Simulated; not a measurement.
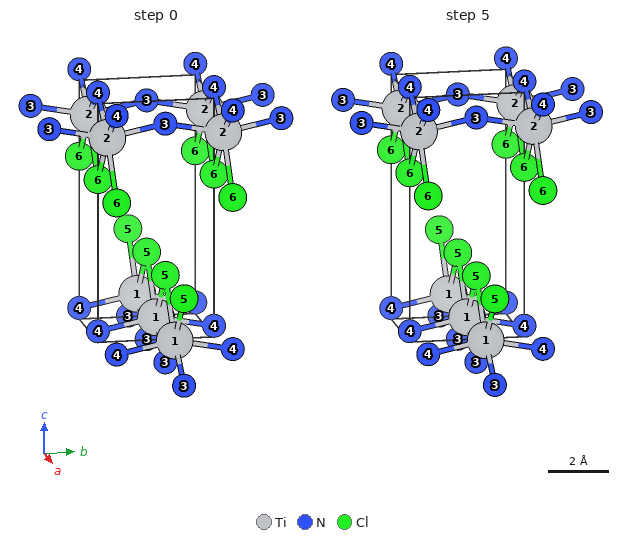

The structure of crystalline TiNCl (set up in Pmmn) before (left) and after (right) a relaxation, at one scale.

Style: ball-and-stick. Shown: the cell of the calculation, repeated 2 × 1 × 1 with one cell outlined, slightly off an axis.

Case: volume × 1.10, shape and atoms relaxed.

Computed with DFT PBE+D3(BJ), scalar-relativistic, plane waves, PAW.

The input:
```yaml
crystal:
  lattice:
    - [3.3006016915, 0.0, 0.0]
    - [0.0, 3.9864658984, 0.0]
    - [0.0, 0.0, 8.297022676]
  atoms:
    - { symbol: Ti, position: [0.0, 0.5, 0.0940612263] }
    - { symbol: Ti, position: [0.5, 0.0, 0.9059387737] }
    - { symbol: "N", position: [0.5, 0.5, 0.953493875] }
    - { symbol: "N", position: [0.0, 0.0, 0.046506125] }
    - { symbol: Cl, position: [0.5, 0.5, 0.3182764101] }
    - { symbol: Cl, position: [0.0, 0.0, 0.6817235899] }
basis:
  ecutwfc: 420
kpoints:
  mp_grid: { grid: [8, 8, 4] }
hamiltonian:
  xc: pbe
  dispersion: d3bj
scf:
  occupations: { method: gaussian, width: 0.02 }
output:
  forces: true
  stress: true
  eigenvalues: true
relax:
  adjacent_minimum: "off"
  f_tol: 0.01
  max_steps: 30
  cell: { stress_tol: 0.1, fix: [volume] }
```

Run as
```bash
dft run input.yaml --threads 1 --pin off --max-ram 2560MiB --backend cpu --events-out ev --progress --plain --runs-dir out
```

Summarise the run.

Answer. After 4 accepted moves (5 points after the start) the energy has fallen by 8.2 meV per atom. The largest force component goes from 0.32 to 0.004 eV/Å. Pressure: −5.02 GPa at the start and −1.21 GPa at the end. At 1 point the geometry stayed and the basis and grid were re-selected for the new cell (energy shift of 0.1 meV per atom at most each time). The largest moves relative to the cell, 0.093 Å, are those of Cl5 and Cl6. Cl5 goes along −c. Largest moves by element: Cl 0.093 Å, Ti 0.028 Å, N 0.015 Å. The drawn cell changes at constant volume: a 3.301 → 3.263 Å (−1.1 %), b 3.986 → 3.940 Å (−1.2 %), c 8.297 → 8.493 Å (+2.4 %). Some distances before and after: Ti1–Ti2 3.022 → 2.986 Å, Ti1–Cl5 2.487 → 2.459 Å, Ti1–N3 2.021 → 1.996 Å, Ti1–N4 2.032 → 2.008 Å. The space group stays Pmmn (No. 59).

Timing: the PBE+D3(BJ) fixed-volume relaxation behind this (6 atoms in its input) took 3.3 min on one thread of Intel Xeon at 2.5 GHz (Skylake/Cascade Lake), with a peak memory of 0.53 GiB. The host was shared, and the program was a development build.
